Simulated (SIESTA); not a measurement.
System: TlBiSe₂ (space group R-3m).

How it was computed, with SIESTA 5.4.2: DFT in numerical atomic orbitals with pseudopotentials, no spin polarisation; energies at scaled volumes of the given cell, shape and fractions fixed, counted from the fit's minimum, third-order Birch-Murnaghan fit. All runs: no spin polarisation.

```csv
setting,value
k mesh,7×7×7
occupations,Fermi–Dirac
smearing width,0.05 eV
potentials,"PseudoDojo 0.4 standard, converted to PSML, two zetas on semicore shells"
```

What does the calculation give for the energy against volume, with one curve for each functional? The cases: LDA; PBE.

The fitted equilibrium volumes, smallest first, are LDA 28.964, PBE 31.473 Å³/atom. The fitted bulk moduli, smallest first, are PBE 46.3, LDA 54.7 GPa.

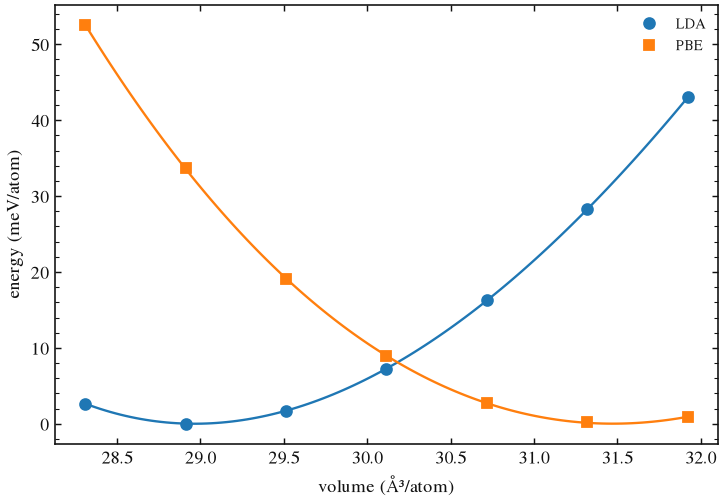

Limits of the calculation: mulliken charges of long orbitals; spin-orbit coupling left out, heavy elements; the atomic fractions, and in a volume scan the shape, are frozen while scaling, which makes layered, chain and framework solids too stiff.

Wall times with 4 atoms in the input: PBE single point (7 runs), 3.1 to 3.9 min each; LDA single point (7 runs), 3.2 to 3.7 min each; PBE equation of state, 25 min; LDA equation of state, 25 min. They ran on one thread of Arm Neoverse V2 or Intel Xeon 6975P-C (Granite Rapids). This isn't a like-for-like benchmark. The hosts were shared with other jobs.
